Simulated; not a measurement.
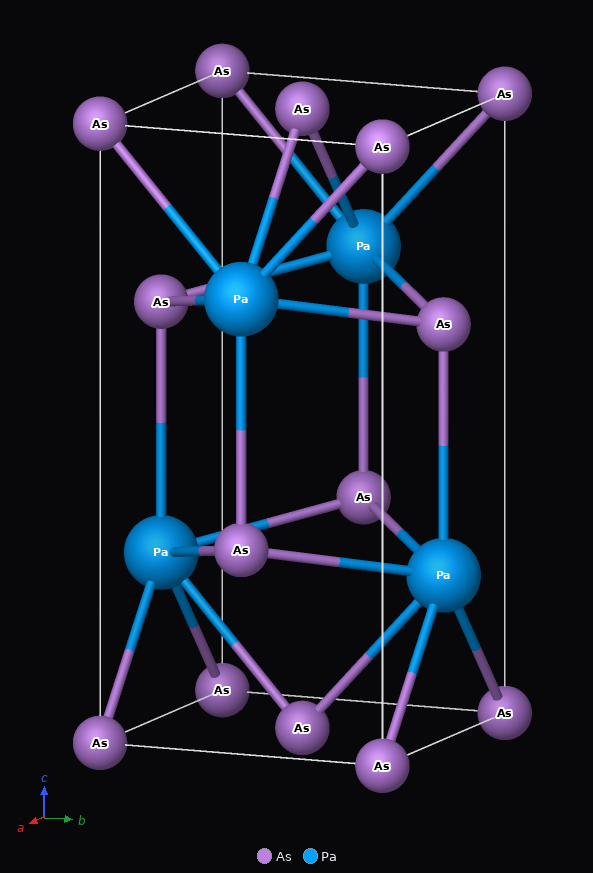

Ball-and-stick drawing of the structure, looking slightly off an axis. Thin lines show the conventional unit cell, with boundary atoms drawn in all their periodic places.

Cell dimensions are a = 3.956 Å, b = 3.956 Å, c = 8.102 Å, α = 90.00°, β = 90.00°, γ = 90.00°.

Question: Formula?

Answer: PaAs2. The cell holds 2 Pa, 4 As, counting shared atoms by their share.

Question: Determine the space group.

Answer: P4/nmm (No. 129), with As on 2c, As on 2a and Pa on 2c.

Question: What is the topology of the bonding, in broad terms?

Answer: The bonds build a three-dimensional framework.

The model is a structure as deposited in the Crystallography Open Database, scaled to 99.1 % of the listed volume; its atoms and cell weren't optimised. The program was used for an electronic-structure calculation on it.

At this level of theory the cell isn't at rest (compressed, at 7 GPa and force components up to 1.4 eV/Å), so its distances can differ from those at equilibrium, the more so the softer the solid.

Timing: the run behind this (6 atoms in its input) took 64 s of wall time on one thread (processor not recorded). The program was a development build.
